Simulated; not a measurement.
The input:

```yaml
crystal:
  lattice:
    - [3.49446173, 0.0, 0.0]
    - [0.0, 3.49446173, 0.0]
    - [0.0, 0.0, 6.11629389]
  atoms:
    - { symbol: Pt, position: [0.0, 0.5, 0.0] }
    - { symbol: Pt, position: [0.5, 0.0, 0.5] }
    - { symbol: S, position: [0.0, 0.0, 0.25] }
    - { symbol: S, position: [0.0, 0.0, 0.75] }
hamiltonian:
  xc: pbe
  pseudopotentials: { kind: paw }
kpoints:
  mp_grid: { grid: [8, 8, 5] }
  band_path:
    path:
      - [[0.0, 0.0, 0.0], [0.0, 0.5, 0.0], [0.5, 0.5, 0.0], [0.0, 0.0, 0.0], [0.0, 0.0, 0.5], [0.0, 0.5, 0.5], [0.5, 0.5, 0.5], [0.0, 0.0, 0.5]]
      - [[0.0, 0.5, 0.0], [0.0, 0.5, 0.5]]
      - [[0.5, 0.5, 0.0], [0.5, 0.5, 0.5]]
    npoints: 14
scf:
  occupations: { method: gaussian, width: 0.05 }
  n_extra_bands: 10
output:
  forces: true
  stress: true
  eigenvalues: true
  fatbands: false
  write_density: true
  write_potential: true
  elf: true
  volumetric_format: npy
```

System: PtS, space group P4_2/mmc, 4 atoms in the cell.

Method: PBE, built-in PAW, no spin polarisation, no spin-orbit coupling, 8×8×5 k mesh, 420 eV cutoff.

What will the band structure look like? The path is Γ–X–M–Γ–Z–R–A–Z|X–R|M–A.

A semiconductor. The gap along this path is 0.46 eV and direct: both edges lie at M. Two bands meet at the valence-band top at M: it is doubly degenerate (spin aside). The top valence band spans 1.6 eV and the lowest conduction band 3.0 eV. The direct gaps are 1.91 eV at A, 1.84 eV at Z and 2.64 eV at R.

Spin-orbit coupling is left out, which matters for Pt. LDA, GGA and most meta-GGA functionals understate gaps. The cell comes from a database of computed structures, and whether it is the stable form of this composition wasn't checked.

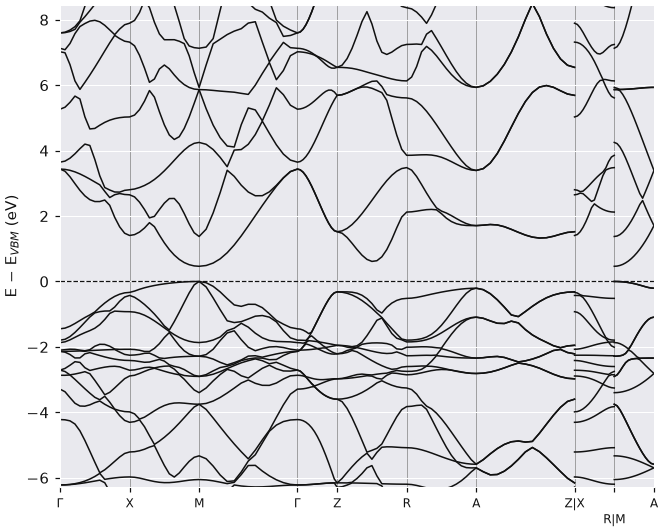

Band structure. Energies are counted from the top of the valence band.

A run of the PBE band structure behind this (4 atoms in its input) took 14 s (wall time) on one thread of Intel Xeon at 2.3 GHz, with a peak memory of 0.5 GiB. Launch command: `dft run input.yaml --threads 1 --pin off --max-ram 3584MiB --backend cpu --events-out ev --progress --plain --runs-dir out`. The host was shared, and the program was a development build.
